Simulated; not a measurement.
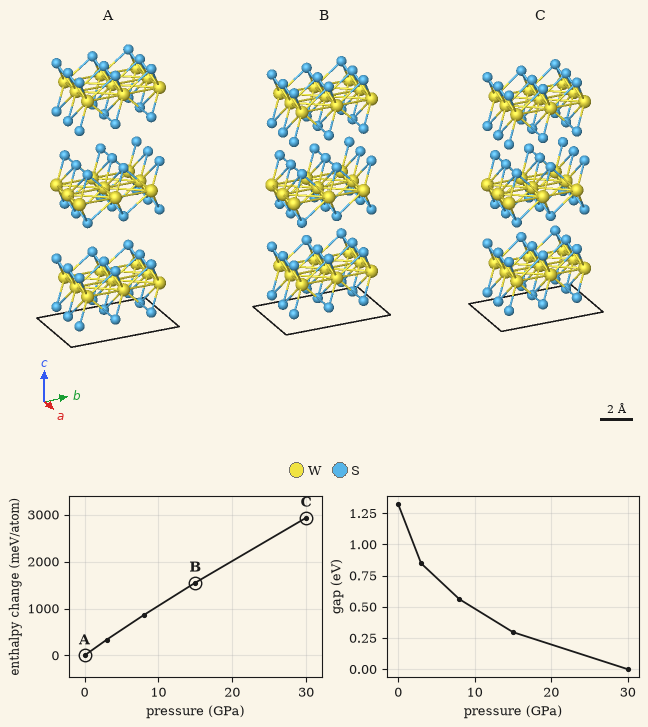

Members of a series of calculations on solid WS2 (set up in P3m1), marked on the first curve. The picture is a ball-and-stick view of the 3 × 3 repeat of the cell, outlined in the plane, without the vacuum, seen slightly off an axis.

The calculation used an electronic-structure code, DFT PBEsol, scalar-relativistic, plane waves, PAW. Settings: plane-wave cutoff 420 eV; occupations gaussian; smearing width 0.02 eV; no spin polarisation. The k-mesh is chosen for each cell (12×12×1, 12×12×2).

> How does the crystal respond to pressure?

The structure is relaxed at several pressures. A (pressure 0.0 GPa): enthalpy change 0.0 meV/atom, volume 27.00 Å³ per atom, gap 1.32 eV. B (pressure 15.0 GPa): enthalpy change 1551 meV/atom, volume 15.43 Å³ per atom, gap 0.30 eV. C (pressure 30.0 GPa): enthalpy change 2934 meV/atom, volume 14.20 Å³ per atom, gap 0.00 eV. The rest compares A with C. In the plane the drawn cell goes a 9.438 → 8.907 Å (−5.6 %), b 9.438 → 8.907 Å (−5.6 %). Some distances before and after: W–W 3.146 → 2.969 Å, S–W 2.399 → 2.333 to 2.340 Å.

Limits of the set-up: without a dispersion correction the spacing of layers or molecules that only dispersion holds together is unreliable.

Run times: 5 of the runs behind this (inputs of 9 atoms) needed 27 s to 1.9 min of wall time each (median 33 s), on 2 to 4 threads of Arm Neoverse V1 or Intel Xeon 6975P-C (Granite Rapids). For example: PBEsol cell relaxation, 47 s on 4 threads. The hosts were shared, and the program was a development build.
